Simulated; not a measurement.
System: HgTe.

The calculation's input:

```
crystal:
  lattice:
    - [0.0, 2.9263848499, 2.9263848499]
    - [2.9263848499, 0.0, 2.9263848499]
    - [2.9263848499, 2.9263848499, 0.0]
  atoms:
    - { symbol: Hg, position: [0.0, 0.0, 0.0] }
    - { symbol: Te, position: [0.5, 0.5, 0.5] }
basis:
  ecutwfc: 420
kpoints:
  mp_grid: { grid: [12, 12, 12] }
hamiltonian:
  xc: pbe
  dispersion: d3bj
scf:
  occupations: { method: gaussian, width: 0.1 }
output:
  forces: true
  stress: true
  eigenvalues: true
  write_density: true
  write_potential: true
  elf: true
  volumetric_format: npy
```

Launched as:

```sh
dft run input.yaml --threads 1 --pin off --max-ram 2560MiB --backend cpu --events-out ev --progress --plain --runs-dir out
```

Below, planes, directions and counts refer to the conventional cell (a = 5.85 Å, b = 5.85 Å, c = 5.85 Å, α = 90.00°, β = 90.00°, γ = 90.00°).

Space group Fm-3m; changed on purpose from its base cell (volume × 0.91); computed pressure about 7 GPa in this cell.

These are results of DFT PBE+D3(BJ), scalar-relativistic, plane waves, PAW, not measurements.

### Predict the valence pseudo-density and electron localisation function between the atoms.

Hg–Te (2.93 Å): ρ is about 0.31 e/Å³ halfway; the ELF is about 0.40 at the midpoint and 0.25 at its lowest between the atoms: no shared electron pair shows on this line.

### Does the calculation make it a metal, or give it a gap?

It has no gap at the Fermi level at this level of theory.

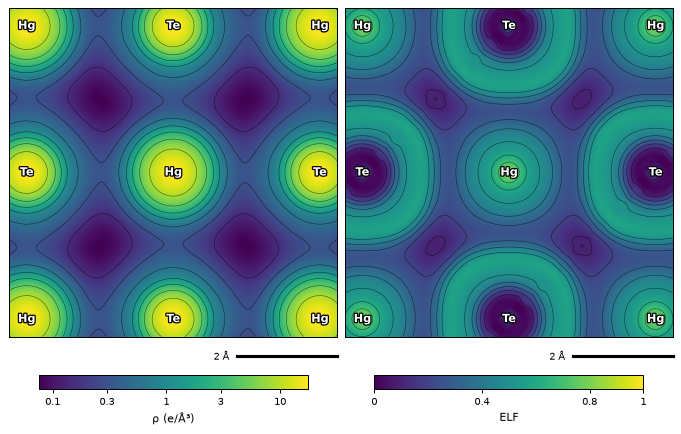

Computed valence pseudo-density and electron localisation function on the (100) plane of the conventional cell, in this order. 

Run time: the PBE+D3(BJ) single point behind this (2 atoms in its input) took 3.7 s (wall time) on one thread of Intel Xeon 6975P-C (Granite Rapids). The host was shared, and the program was a development build.
